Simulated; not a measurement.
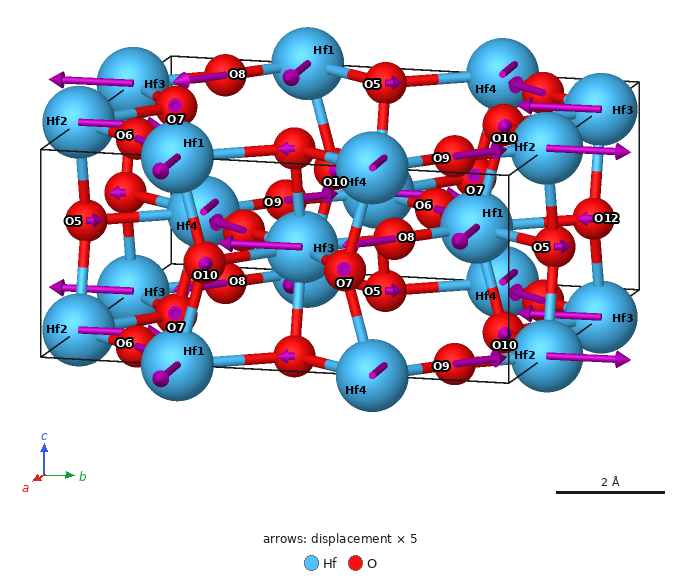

This is a relaxation of crystalline HfO2 (a generated structure, set up in I4/m) (coarse preliminary run). The starting structure is drawn; purple arrows show the displacements (the part carried along by the change of the cell is left out), magnified 5 times.

The picture is a ball-and-stick view of the conventional cell (2 times the calculation's cell), seen slightly off an axis. Lengths and directions refer to the drawn axes.

Case: Ti → Hf on all its sites, cell and atoms relaxed.

Computed with DFT r2SCAN, scalar-relativistic, plane waves, PAW.

Input file:
```yaml
crystal:
  lattice:
    - [-4.4988552676, 4.4988552676, 1.9630097721]
    - [4.4988552676, -4.4988552676, 1.9630097721]
    - [4.4988552676, 4.4988552676, -1.9630097721]
  atoms:
    - { symbol: Hf, position: [0.2917865856, 7.75794e-05, 0.2918641651] }
    - { symbol: Hf, position: [7.75794e-05, 0.7082134144, 0.7082909938] }
    - { symbol: Hf, position: [0.9999224206, 0.2917865856, 0.2917090062] }
    - { symbol: Hf, position: [0.7082134144, 0.9999224206, 0.7081358349] }
    - { symbol: O, position: [0.4999904561, 0.1501645089, 0.650154965] }
    - { symbol: O, position: [0.1606226215, 0.8394349415, 5.75629e-05] }
    - { symbol: O, position: [0.1501645089, 0.5000095439, 0.6501740529] }
    - { symbol: O, position: [0.1605650585, 0.1606226215, 0.32118768] }
    - { symbol: O, position: [0.8394349415, 0.8393773785, 0.67881232] }
    - { symbol: O, position: [0.8498354911, 0.4999904561, 0.3498259471] }
    - { symbol: O, position: [0.8393773785, 0.1605650585, 0.9999424371] }
    - { symbol: O, position: [0.5000095439, 0.8498354911, 0.349845035] }
basis:
  ecutwfc: 500
kpoints:
  mp_grid: { grid: [6, 6, 6] }
hamiltonian:
  xc: r2scan
scf:
  occupations: { method: gaussian, width: 0.1 }
output:
  forces: true
  stress: true
  eigenvalues: true
relax:
  adjacent_minimum: "off"
  f_tol: 0.05
  max_steps: 60
  cell: { stress_tol: 0.5 }
```

Command:
```bash
dft run input.yaml --threads 2 --pin off --max-ram 5120MiB --backend cpu --events-out ev --progress --plain --runs-dir out
```

Question: What did the optimiser do to the structure, and how much energy did it gain?

Answer: The largest moves relative to the cell, 0.32 Å, are those of Hf1, Hf2, Hf3 and Hf4. Hf2 goes along +b. By element the largest moves are Hf 0.32 Å, O 0.23 Å. The volume changes by +7.3 %, with a = b 8.998 → 9.250 Å (+2.8 %), c 3.926 → 3.988 Å (+1.6 %). Some distances before and after: Hf1–O12 2.310 → 2.506 Å, Hf1–Hf2 3.297 → 3.393 Å, Hf1–O6 1.866 → 1.958 Å, Hf1–O5 2.309 → 2.229 Å. Bond angles that change, for instance: O11–Hf4–O12 165.0° → 150.1°, O9–Hf4–O12 93.5° → 108.0°, O5–Hf4–O11 93.4° → 80.1°. The space group (tolerance 0.01 Å) goes from I4/mmm (No. 139) to I4/m (No. 87). The energy falls by 1.006 eV per cell of the calculation in 17 accepted moves (20 points after the start). Largest force component: 1.2 eV/Å at the start, 0.0047 eV/Å at the end. The pressure goes from 21.27 to −0.06 GPa. The line search rejected the trial steps at points 17, 18 of the run, counted from 0. At 1 point the geometry stayed and the basis and grid were re-selected for the new cell (energy shift of 4.7 meV per cell of the calculation at most each time).

Timing: the r2SCAN cell relaxation behind this (12 atoms in its input) needed 12 min (wall time) on 2 threads of Arm Neoverse V2, with a peak memory of 1.3 GiB. The host was shared, so the time is rough. The program was a development build.
